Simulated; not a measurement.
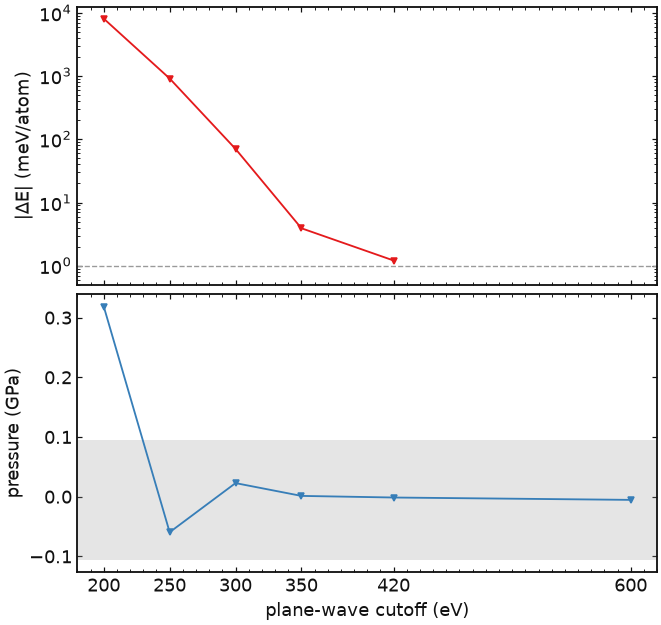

One cell, run at 6 values of the plane-wave cutoff (density cutoff scaled with it).
Bi2Te3 (P1, 5 atoms in the cell); the program, DFT PBEsol, scalar-relativistic, plane waves, PAW; 8×8×8 k-mesh, Gaussian smearing of 0.1 eV.
ΔE is the free energy less its value at the largest setting, 600 eV.
Dashed lines or grey bands mark the tolerance: 1 meV/atom and 0.1 GPa.
The pressure holds the program's Pulay correction for the finite basis; without it, low cutoffs would be much further off.
The atoms sit off their equilibrium sites.

What is enough for the free energy to 1 meV/atom?

Answer. The free energy at the last setting but one, 420 eV, is still more than 1 meV/atom from the largest setting's value, so the scan doesn't show it converged. It is off by 8100 meV/atom at 200 eV, 70 meV/atom at 300 eV and 1.2 meV/atom at 420 eV (always above it). The smaller bases give higher energies, which fall towards the limit as the basis grows.

And the pressure, to 0.1 GPa?

Answer. The pressure is within 0.1 GPa of the largest setting's value from 250 eV on. It is 0.32 GPa at 200 eV and −0.01 GPa at 600 eV.

Time and hardware: 6 timed runs behind this (PBEsol single point; inputs of 5 atoms) took 39 s to 2.7 min of wall time each (median 79 s), on one thread of Intel Xeon Platinum 8488C (Sapphire Rapids). The hosts were shared, so the times are rough. The program was a development build.
